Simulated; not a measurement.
**Field-gradient calculation of Al16IO23 (charge +1) (part 1 of 2)**

- system: Al16IO23 (defect cell, 40 atoms in the cell, total charge +1)
- method: DFT, PBE, plane waves, PAW, no spin polarisation

The structure derives from an entry of the Crystallography Open Database.

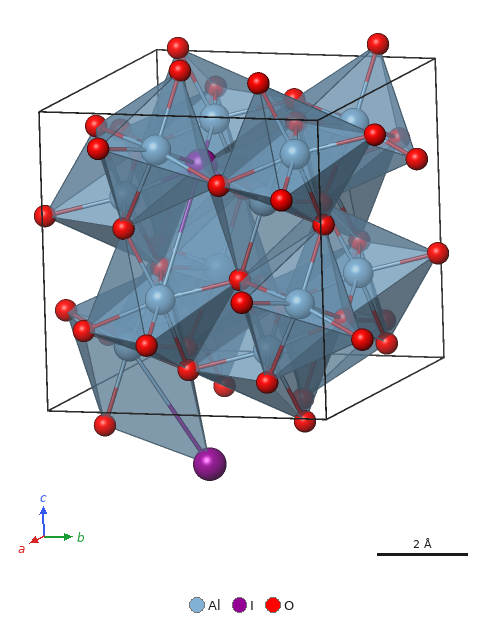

*The structure (polyhedral view of the cell of the calculation, seen slightly off an axis; polyhedra are completed across the faces of the cell).*

### Input
```yaml
crystal:
  lattice:
    - [-4.7605, -2.7484759565, 4.3318666667]
    - [4.7605, -2.7484759565, 4.3318666667]
    - [0.0, 5.4969519129, 4.3318666667]
  atoms:
    - { symbol: Al, position: [0.35216, 0.35216, 0.35216] }
    - { symbol: Al, position: [0.85216, 0.85216, 0.35216] }
    - { symbol: Al, position: [0.85216, 0.35216, 0.85216] }
    - { symbol: Al, position: [0.35216, 0.85216, 0.85216] }
    - { symbol: Al, position: [0.14784, 0.14784, 0.14784] }
    - { symbol: Al, position: [0.64784, 0.64784, 0.14784] }
    - { symbol: Al, position: [0.64784, 0.14784, 0.64784] }
    - { symbol: Al, position: [0.14784, 0.64784, 0.64784] }
    - { symbol: Al, position: [0.64784, 0.64784, 0.64784] }
    - { symbol: Al, position: [0.14784, 0.14784, 0.64784] }
    - { symbol: Al, position: [0.14784, 0.64784, 0.14784] }
    - { symbol: Al, position: [0.64784, 0.14784, 0.14784] }
    - { symbol: Al, position: [0.85216, 0.85216, 0.85216] }
    - { symbol: Al, position: [0.35216, 0.35216, 0.85216] }
    - { symbol: Al, position: [0.35216, 0.85216, 0.35216] }
    - { symbol: Al, position: [0.85216, 0.35216, 0.35216] }
    - { symbol: I, position: [0.59666, 0.40334, 0.75] }
    - { symbol: O, position: [0.09666, 0.90334, 0.75] }
    - { symbol: O, position: [0.09666, 0.40334, 0.25] }
    - { symbol: O, position: [0.59666, 0.90334, 0.25] }
    - { symbol: O, position: [0.75, 0.59666, 0.40334] }
    - { symbol: O, position: [0.25, 0.09666, 0.40334] }
    - { symbol: O, position: [0.25, 0.59666, 0.90334] }
    - { symbol: O, position: [0.75, 0.09666, 0.90334] }
    - { symbol: O, position: [0.40334, 0.75, 0.59666] }
    - { symbol: O, position: [0.90334, 0.25, 0.59666] }
    - { symbol: O, position: [0.90334, 0.75, 0.09666] }
    - { symbol: O, position: [0.40334, 0.25, 0.09666] }
    - { symbol: O, position: [0.40334, 0.59666, 0.25] }
    - { symbol: O, position: [0.90334, 0.09666, 0.25] }
    - { symbol: O, position: [0.90334, 0.59666, 0.75] }
    - { symbol: O, position: [0.40334, 0.09666, 0.75] }
    - { symbol: O, position: [0.25, 0.40334, 0.59666] }
    - { symbol: O, position: [0.75, 0.90334, 0.59666] }
    - { symbol: O, position: [0.75, 0.40334, 0.09666] }
    - { symbol: O, position: [0.25, 0.90334, 0.09666] }
    - { symbol: O, position: [0.59666, 0.25, 0.40334] }
    - { symbol: O, position: [0.09666, 0.75, 0.40334] }
    - { symbol: O, position: [0.09666, 0.25, 0.90334] }
    - { symbol: O, position: [0.59666, 0.75, 0.90334] }
total_charge: 1
kpoints:
  mp_grid: { grid: [2, 2, 2] }
scf:
  occupations: { method: fermi_dirac, width: 0.01 }
hamiltonian:
  xc: pbe
  pseudopotentials: { kind: paw }
output:
  forces: true
  stress: true
  populations: true
  efg:
    quadrupole_moments_barn: { Al: 0.1466, I: -0.68822, O: -0.02558 }
    contact_densities: true
```

Hardware: 1 thread of Arm Neoverse V2, 112 GiB of memory available, shared host.

Run as:
```bash
dft run input.yaml --threads 1 --pin off --max-ram 3072MiB --backend cpu --events-out ev --progress --plain --runs-dir out
```

### What the program printed
```
I: output.efg is read without spin–orbit coupling, which moves field gradients at and beside such atoms by some per cent and up to a factor of two; PAW files take it under magnetization.noncollinear and magnetization.spin_orbit
Engine: dft, aarch64-unknown-linux-gnu
Pseudopotentials: kind: paw
Pseudopotential: Al, paw, valence charge 3, recommended cutoff 420 eV (normal), Al.paw
Pseudopotential: I, paw, valence charge 17, recommended cutoff 420 eV (normal), I.paw
Pseudopotential: O, paw, valence charge 6, recommended cutoff 420 eV (normal), O.paw
Functional definition: PBE
  parameter kappa = 0.804
  parameter beta = 0.06672455060314922
  exchange = pbe_x(kappa = kappa, mu = beta*pi^2/3)
  correlation = pbe_c(beta = beta)
Crystal: 40 atoms, lattice volume = 340.072 Å³
Basis set: ecut = 420 eV, 6681 PW (Γ), exchange–correlation on 96×96×96 points (8 copies of the dense FFT grid, shifted against one another)
Bands: 141, of which v1, the nominal top of the filled ones, is band 101 counted from 1 (100 counted from 0)
Symmetry: 2 space group operations
Space group: C2 (ITA 5), of the structure as read, at distance tolerance 7.0e-5 Å
k-points: 6 of 8
Non-local potential: Al, projectors of the file, l = 0: 2, l = 1: 2, l = 2: 1
Non-local potential: I, projectors of the file, l = 0: 2, l = 1: 2, l = 2: 2, l = 3: 2
Non-local potential: O, projectors of the file, l = 0: 2, l = 1: 2, l = 2: 1
PAW form: soft (Blöchl's): semilocal exchange-correlation on the pseudo side does not see the compensation charge
PAW one-centre angular grid: Al, 110 points (default); XC on 64 Gauss nodes
PAW one-centre angular grid: I, 590 points (default); XC on 64 Gauss nodes
PAW one-centre angular grid: O, 110 points (default); XC on 64 Gauss nodes
Initial density: superposition of atomic densities (neutral atoms scaled as one to the charged cell's electrons: chi_scale 0, normalization atom), corrected by the library's trained network
Initial wavefunctions: pseudopotential atomic-orbital guess
Functional: x = pbe(κ = 0.804, μ = 0.2195149727645171), c = pbe(β = 0.06672455060314922)
SCF iter   1: F=—  HF=-29209.314148 eV  |F-HF|=—  |Δ(HF+E_count)|=         —  Δρ=1.51e-2  dr2=1.15e0  ethr=1.77e-3  ⟨swp⟩=8.2  Hψ=4480  notcnv=0  defer=114
preconditioner: auto → Resta (q_TF=auto, 2.501 Å⁻¹)  ε∞=3.6  [insulator: Δε(μ)=6.277 eV  Ē_g=17.425 eV  σ=0.010 eV  W_gap=1.00  n_scr=86 (ndim 8)  ℏωp=27.9 eV  f_vac=0.000  D(μ)=0.00/eV (n_scr^D=0)  ε∞_Penn≈3.6]
SCF iter   2: F=—  HF=-29209.012247 eV  |F-HF|=—  |Δ(HF+E_count)|=   3.02e-1  Δρ=6.41e-3  dr2=1.98e-1  ethr=5.68e-4  ⟨swp⟩=4.5  Hψ=1531  notcnv=0  defer=200
SCF iter   3: F=—  HF=-29208.956106 eV  |F-HF|=—  |Δ(HF+E_count)|=   5.61e-2  Δρ=2.84e-3  dr2=3.80e-2  ethr=9.79e-5  ⟨swp⟩=4.0  Hψ=1193  notcnv=0  defer=200
SCF iter   4: F=—  HF=-29208.944190 eV  |F-HF|=—  |Δ(HF+E_count)|=   1.19e-2  Δρ=5.91e-4  dr2=1.02e-3  ethr=1.88e-5  ⟨swp⟩=4.0  Hψ=1531  notcnv=0  defer=200
SCF iter   5: F=—  HF=-29208.944223 eV  |F-HF|=—  |Δ(HF+E_count)|=   3.26e-5  Δρ=2.34e-4  dr2=1.36e-4  ethr=5.05e-7  ⟨swp⟩=2.0  Hψ=1259  notcnv=0  defer=200
SCF iter   6: F=—  HF=-29208.944198 eV  |F-HF|=—  |Δ(HF+E_count)|=   2.52e-5  Δρ=7.30e-5  dr2=1.39e-5  ethr=6.72e-8  ⟨swp⟩=2.3  Hψ=1194  notcnv=0  defer=200
SCF iter   7: F=—  HF=-29208.944262 eV  |F-HF|=—  |Δ(HF+E_count)|=   6.45e-5  Δρ=1.54e-5  dr2=6.79e-7  ethr=6.86e-9  ⟨swp⟩=2.0  Hψ=1222  notcnv=0  defer=200
SCF iter   8: F=-29208.944262 eV  HF=-29208.944262 eV  |F-HF|=2.58e-8  |Δ(HF+E_count)|=   2.51e-7  Δρ=5.99e-6  dr2=9.34e-8  ethr=4.95e-11  ⟨swp⟩=22.5  Hψ=6333  notcnv=0
SCF 1 converged in 8 iterations: F = -29208.944262 eV  dr2 = 9.34e-8
  greatest PAW one-centre occupation: 1.001 electrons in one spin orbital (limit 2), on the I atom at site 16 (counted from 0), in its partial waves of l = 2
```

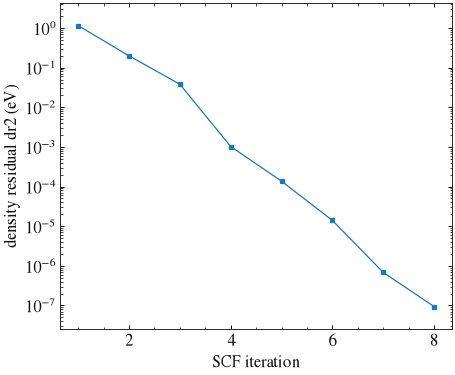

*Convergence of the self-consistent field: density residual dr2 against the SCF iteration.*

The residual falls at every step.

```
SCF converged after 8 iterations
Free energy (F): -29208.944262 eV
Harris-Foulkes:  -29208.944262 eV  (|F-HF|=2.58e-8)
Internal energy: -29208.944262 eV  (E = F + TS)
E sigma→0 (E₀):  -29208.944262 eV
Fermi energy:    12.145191 eV
--- Per-component energies (eV) ---
  E_band       = 83.745971
  E_kinetic    = 4782.979270
  E_local      = -9349.191723  (includes V_loc(G=0)·N_el)
  E_nonlocal   = 1169.865412
  E_hartree    = 3814.326787
  E_xc         = -2517.689656
  E_vxc        = -2834.194466  (∫ρ·V_xc dr)
  E_paw        = -15947.913056  (= ΣΔE_a)
  E_vpaw       = -1314.428718  (= ΣTr[D̂ρ^β])
  E_aug_tail   = 0.058013  (compensation charges beyond the density's cutoff)
  E_ewald      = -11161.379309
  E_smearing   = -0.000000  (= −TS)
  E_closure    = -0.000000  (closes the sum)
  E_deformation_potential = 19.764451  (in the stress; not in F)
  Σ components = -29208.944262   (vs F -29208.944262, Δ=0.00e0)
--- Forces (eV/Å), atoms counted from 1 ---
  atom   1  Al     0.31384339    -0.22106602    -0.66460215
  atom   2  Al    -0.02804813    -0.23727798     0.09299127
  atom   3  Al   -12.69882765    -0.16230634    11.52831705
  atom   4  Al     0.48496570     0.31582769    -0.07675482
  atom   5  Al    -0.02804813     0.23727798    -0.09299127
  atom   6  Al     0.31384339     0.22106602     0.66460215
  atom   7  Al   -12.69882765     0.16230634   -11.52831705
  atom   8  Al     0.48496570    -0.31582769     0.07675482
  atom   9  Al    12.55985133   -18.99141540    11.69062047
  atom  10  Al    -0.34582875     0.11368149    -0.24241778
  atom  11  Al     0.17080144     0.15329331     0.16972313
  atom  12  Al    -0.53535339     0.80996928     0.13255039
  atom  13  Al    -0.34582875    -0.11368149     0.24241778
  atom  14  Al    12.55985133    18.99141540   -11.69062047
  atom  15  Al     0.17080144    -0.15329331    -0.16972313
  atom  16  Al    -0.53535339    -0.80996928    -0.13255039
  atom  17  I      1.48279817     0.00000000     0.00000000
  atom  18  O     -0.00554491     0.00000000     0.00000000
  atom  19  O     -0.04514538     0.06264887    -0.00759320
  atom  20  O     -0.04514538    -0.06264887     0.00759320
  atom  21  O     -0.13227151     0.12907922    -0.06332058
  atom  22  O      0.09020998    -0.01963238     0.23410172
  atom  23  O     -0.06397809    -0.10581276    -0.13296102
  atom  24  O     -0.35484086     0.21171185    -0.06796930
  atom  25  O     -0.06397809     0.10581276     0.13296102
  atom  26  O     -0.35484086    -0.21171185     0.06796930
  atom  27  O      0.09020998     0.01963238    -0.23410172
  atom  28  O     -0.13227151    -0.12907922     0.06332058
  atom  29  O     -0.21540983     0.00000000     0.00000000
  atom  30  O      0.31734070     0.00000000     0.00000000
  atom  31  O     -0.15488429    -0.18855541     0.27335692
  atom  32  O     -0.15488429     0.18855541    -0.27335692
  atom  33  O     -0.02788525     0.09122318     0.01421838
  atom  34  O      0.08967663     0.24387159     0.11177145
  atom  35  O     -0.02083961     0.11300942     0.05428285
  atom  36  O     -0.09102919    -0.11619266    -0.01540062
  atom  37  O     -0.02083961    -0.11300942    -0.05428285
  atom  38  O     -0.09102919     0.11619266     0.01540062
  atom  39  O      0.08967663    -0.24387159    -0.11177145
  atom  40  O     -0.02788525    -0.09122318    -0.01421838
  max |Σ_I F_I| component: 1.69e-5 eV/Å
--- Stress (GPa, compression-positive) ---
       41.051407       0.000000       0.000000
        0.000000      37.733351     -14.563285
        0.000000     -14.563313      36.072095
  P = ⅓ Tr σ = 38.2856 GPa (382.856 kbar)
--- PAW observables at the nuclei: V_zz in 10²¹ V/m², potentials from the cell's mean, atoms counted from 1 ---
  atom   1  Al V_zz =    +0.585555   η = 0.5984   by run symmetry: allowed   C_q = +2.0757 MHz
            electrostatic potential = -1232.890943 V   contact ρ = 10078.388978 e/Å³
  atom   2  Al V_zz =    +0.597460   η = 0.2989   by run symmetry: allowed   C_q = +2.1179 MHz
            electrostatic potential = -1233.073667 V   contact ρ = 10078.343492 e/Å³
  atom   3  Al V_zz =    -3.425230   η = 0.1621   by run symmetry: allowed   C_q = -12.1417 MHz
            electrostatic potential = -1233.081999 V   contact ρ = 10080.633612 e/Å³
  atom   4  Al V_zz =    +0.598477   η = 0.4472   by run symmetry: allowed   C_q = +2.1215 MHz
            electrostatic potential = -1232.890740 V   contact ρ = 10078.374395 e/Å³
  atom   5  Al V_zz =    +0.597460   η = 0.2989   by run symmetry: allowed   C_q = +2.1179 MHz
            electrostatic potential = -1233.073667 V   contact ρ = 10078.343492 e/Å³
  atom   6  Al V_zz =    +0.585555   η = 0.5984   by run symmetry: allowed   C_q = +2.0757 MHz
            electrostatic potential = -1232.890943 V   contact ρ = 10078.388978 e/Å³
  atom   7  Al V_zz =    -3.425230   η = 0.1621   by run symmetry: allowed   C_q = -12.1417 MHz
            electrostatic potential = -1233.081999 V   contact ρ = 10080.633612 e/Å³
  atom   8  Al V_zz =    +0.598477   η = 0.4472   by run symmetry: allowed   C_q = +2.1215 MHz
            electrostatic potential = -1232.890740 V   contact ρ = 10078.374395 e/Å³
  atom   9  Al V_zz =    -5.775539   η = 0.1202   by run symmetry: allowed   C_q = -20.4730 MHz
            electrostatic potential = -1233.274728 V   contact ρ = 10082.003577 e/Å³
  atom  10  Al V_zz =    +0.686759   η = 0.6446   by run symmetry: allowed   C_q = +2.4344 MHz
            electrostatic potential = -1232.850333 V   contact ρ = 10078.368612 e/Å³
  atom  11  Al V_zz =    +0.559509   η = 0.2937   by run symmetry: allowed   C_q = +1.9833 MHz
            electrostatic potential = -1233.092016 V   contact ρ = 10078.339006 e/Å³
  atom  12  Al V_zz =    +0.638785   η = 0.5088   by run symmetry: allowed   C_q = +2.2643 MHz
            electrostatic potential = -1232.823855 V   contact ρ = 10078.430744 e/Å³
  atom  13  Al V_zz =    +0.686759   η = 0.6446   by run symmetry: allowed   C_q = +2.4344 MHz
            electrostatic potential = -1232.850333 V   contact ρ = 10078.368612 e/Å³
  atom  14  Al V_zz =    -5.775539   η = 0.1202   by run symmetry: allowed   C_q = -20.4730 MHz
            electrostatic potential = -1233.274728 V   contact ρ = 10082.003577 e/Å³
  atom  15  Al V_zz =    +0.559509   η = 0.2937   by run symmetry: allowed   C_q = +1.9833 MHz
            electrostatic potential = -1233.092016 V   contact ρ = 10078.339006 e/Å³
  atom  16  Al V_zz =    +0.638785   η = 0.5088   by run symmetry: allowed   C_q = +2.2643 MHz
            electrostatic potential = -1232.823855 V   contact ρ = 10078.430744 e/Å³
  atom  17  I  V_zz =    +8.035846   η = 0.8300   by run symmetry: allowed   C_q = -133.7252 MHz
            electrostatic potential = -8890.752237 V   contact ρ = 1603935.242968 e/Å³
  atom  18  O  V_zz =    -4.157796   η = 0.4676   by run symmetry: allowed   C_q = +2.5717 MHz
            electrostatic potential = -626.912131 V   contact ρ = 2154.308283 e/Å³
  atom  19  O  V_zz =    -3.744721   η = 0.5175   by run symmetry: allowed   C_q = +2.3162 MHz
            electrostatic potential = -626.944295 V   contact ρ = 2154.317084 e/Å³
  atom  20  O  V_zz =    -3.744721   η = 0.5175   by run symmetry: allowed   C_q = +2.3162 MHz
            electrostatic potential = -626.944295 V   contact ρ = 2154.317084 e/Å³
  atom  21  O  V_zz =    -4.137139   η = 0.3213   by run symmetry: allowed   C_q = +2.5589 MHz
            electrostatic potential = -626.669602 V   contact ρ = 2154.473594 e/Å³
  atom  22  O  V_zz =    -3.866077   η = 0.5221   by run symmetry: allowed   C_q = +2.3913 MHz
            electrostatic potential = -626.946774 V   contact ρ = 2154.318423 e/Å³
  atom  23  O  V_zz =    -3.482224   η = 0.6364   by run symmetry: allowed   C_q = +2.1538 MHz
            electrostatic potential = -626.708399 V   contact ρ = 2154.446151 e/Å³
  atom  24  O  V_zz =    -3.687165   η = 0.4867   by run symmetry: allowed   C_q = +2.2806 MHz
            electrostatic potential = -626.411040 V   contact ρ = 2154.705207 e/Å³
  atom  25  O  V_zz =    -3.482224   η = 0.6364   by run symmetry: allowed   C_q = +2.1538 MHz
            electrostatic potential = -626.708399 V   contact ρ = 2154.446151 e/Å³
  atom  26  O  V_zz =    -3.687165   η = 0.4867   by run symmetry: allowed   C_q = +2.2806 MHz
            electrostatic potential = -626.411040 V   contact ρ = 2154.705207 e/Å³
  atom  27  O  V_zz =    -3.866077   η = 0.5221   by run symmetry: allowed   C_q = +2.3913 MHz
            electrostatic potential = -626.946774 V   contact ρ = 2154.318423 e/Å³
```

The run behind this (40 atoms in its input) needed 37 s on one thread of Arm Neoverse V2. The machine was shared, and the program was a development build.
